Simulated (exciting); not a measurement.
This input was run:

```xml
<input>
  <title>BP</title>
  <structure speciespath="./" tshift="false">
    <crystal scale="1">
      <basevect>0.000000000000 4.287788576776 4.287788576776</basevect>
      <basevect>4.287788576776 0.000000000000 4.287788576776</basevect>
      <basevect>4.287788576776 4.287788576776 0.000000000000</basevect>
    </crystal>
    <species speciesfile="P.xml" rmt="2">
      <atom coord="0.750000000000 0.750000000000 0.750000000000"/>
    </species>
    <species speciesfile="B.xml" rmt="1.45">
      <atom coord="0.000000000000 0.000000000000 0.000000000000"/>
    </species>
  </structure>
  <groundstate do="fromscratch" ngridk="10 10 10" rgkmax="7" gmaxvr="14" lmaxapw="10" lmaxmat="10" lmaxvr="8" xctype="LDA_PW" stype="Fermi Dirac" swidth="0.00183747" nempty="10" ValenceRelativity="iora*" epsengy="1e-05" epspot="1e-05" maxscl="60" outputlevel="low"/>
  <properties>
    <bandstructure>
      <plot1d>
        <path steps="80">
          <point coord="0 0 0" label="G"/>
          <point coord="0.5 0 0.5" label="X"/>
          <point coord="0.5 0.25 0.75" label="W"/>
          <point coord="0.375 0.375 0.75" label="K"/>
          <point coord="0 0 0" label="G"/>
          <point coord="0.5 0.5 0.5" label="L"/>
          <point coord="0.625 0.25 0.625" label="U"/>
          <point coord="0.5 0.25 0.75" label="W"/>
          <point coord="0.5 0.5 0.5" label="L"/>
          <point coord="0.375 0.375 0.75" label="K" breakafter="true"/>
          <point coord="0.625 0.25 0.625" label="U"/>
          <point coord="0.5 0 0.5" label="X"/>
        </path>
      </plot1d>
    </bandstructure>
    <dos nwdos="300" winddos="-0.6 0.5" inttype="tetra" ngrdos="100" nsmdos="1"/>
  </properties>
</input>
```

System: zincblende BP, space group F-43m (No. 216), 2 atoms in the primitive cell.

Computed with exciting: LDA, all-electron LAPW+lo, shipped species files, valence relativity iora*, no spin polarisation, no spin-orbit coupling, 10×10×10 k mesh, Fermi-Dirac smearing of 0.05 eV.

What will the band structure and density of states look like? The path is Γ–X–W–K–Γ–L–U–W–L–K|U–X.

The material is gapped. The gap along this path is 1.19 eV and indirect, from the valence-band top at Γ to the conduction-band bottom between Γ and X; the smallest direct gap is 3.38 eV, at Γ. Three bands meet at the valence-band top at Γ: it is triply degenerate (spin aside). The direct gaps are 5.41 eV at X, 3.38 eV at Γ and 5.51 eV at L.

LDA, GGA and most meta-GGA functionals understate gaps.

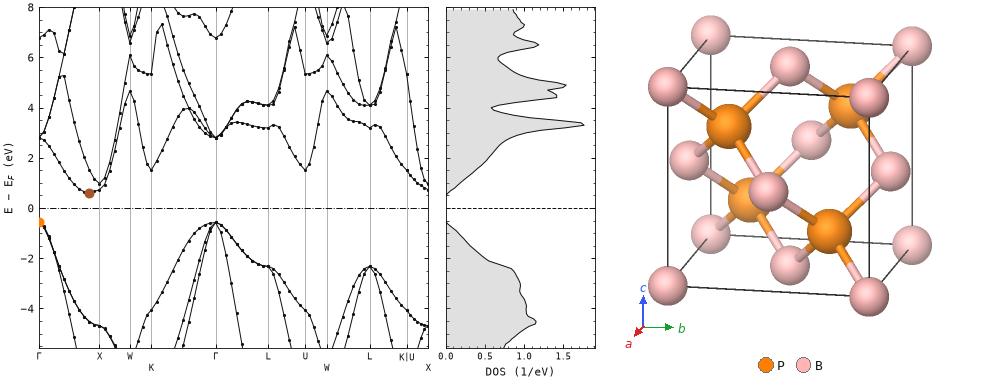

Band structure and density of states, beside the structure. Energies are counted from the Fermi level.

Time and hardware: the LDA band structure behind this (2 atoms in its input) took 1.9 min (wall time) on one thread of Arm Neoverse V1. Command: `OMP_NUM_THREADS=1 exciting_smp`. The host was shared, so the time is rough.
